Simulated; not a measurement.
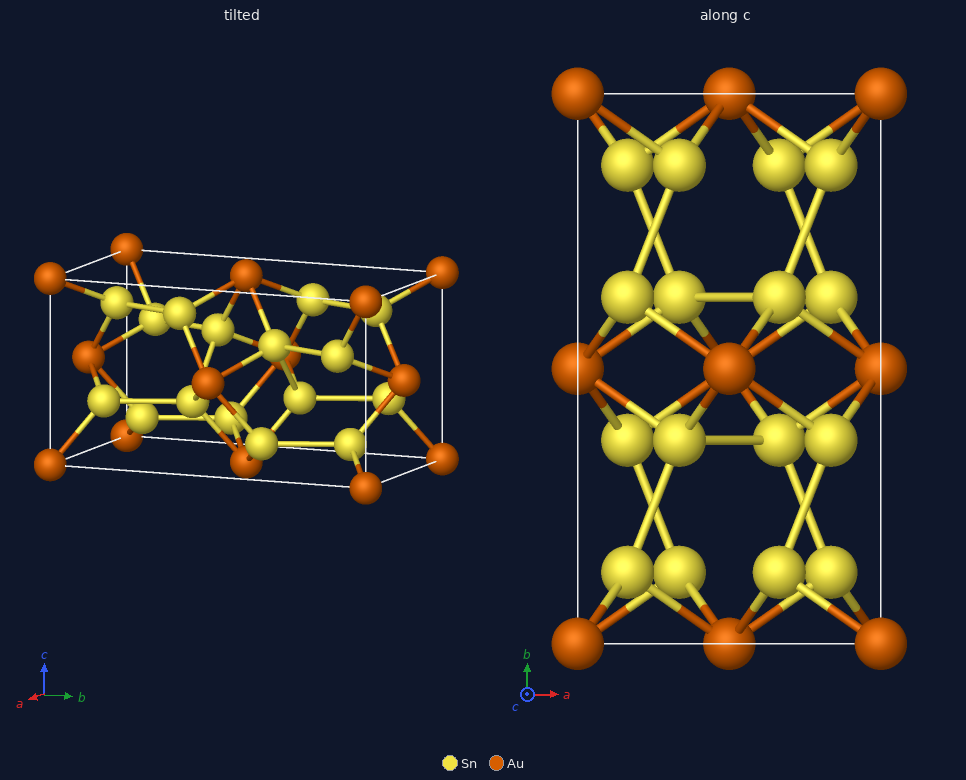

The structure above is drawn in ball-and-stick style and viewed slightly off an axis and along the c axis. The frame is the conventional unit cell; atoms at its boundary are shown with their periodic copies.

Sn$_{4}$Au, space group Ccce (No. 68), a = 6.636 Å, b = 12.042 Å, c = 6.604 Å, α = 90.00°, β = 90.00°, γ = 90.00°. Origin of the cell: a structure listed in the Materials Project. Earlier steps of the study may have refined or changed the cell and positions. A calculation with the program used it as input.

This one geometry was computed with an electronic-structure code (DFT, plane waves, PAW) at three levels of theory: r2SCAN, PBEsol and PBE.

Q: Which level gives the highest pressure at this volume, and what does that say about its equilibrium volume?

A: Highest: PBE (0.0 GPa), which points to the largest equilibrium volume. Lowest, with the smallest volume: PBEsol (-3.3 GPa). Levels within 0.5 GPa of each other can't be told apart.

Q: How does the band gap change with the level of theory?

A: All levels give a metal.

Q: Collect the results in a table.

A:
| level | cutoff (eV) | k-mesh of the run's cell | gap (eV) | pressure (GPa) |
| --- | --- | --- | --- | --- |
| r2SCAN | 500 | 6×6×6 | metal | -1.9 |
| PBEsol | 420 | 6×6×6 | metal | -3.3 |
| PBE | 420 | 6×6×6 | metal | 0.0 |

Gaps are taken on the k-mesh, the band path or extra points of each run.

Wall time of the runs with 10 atoms in the input: PBEsol single point, 3.4 min; PBE single point, 3.5 min; r2SCAN single point, 5.4 min. They ran on 2 threads of Intel Xeon Platinum 8259CL (Skylake/Cascade Lake). The times give a sense of scale, and aren't a controlled comparison. The hosts were shared with other jobs. The program was a development build.
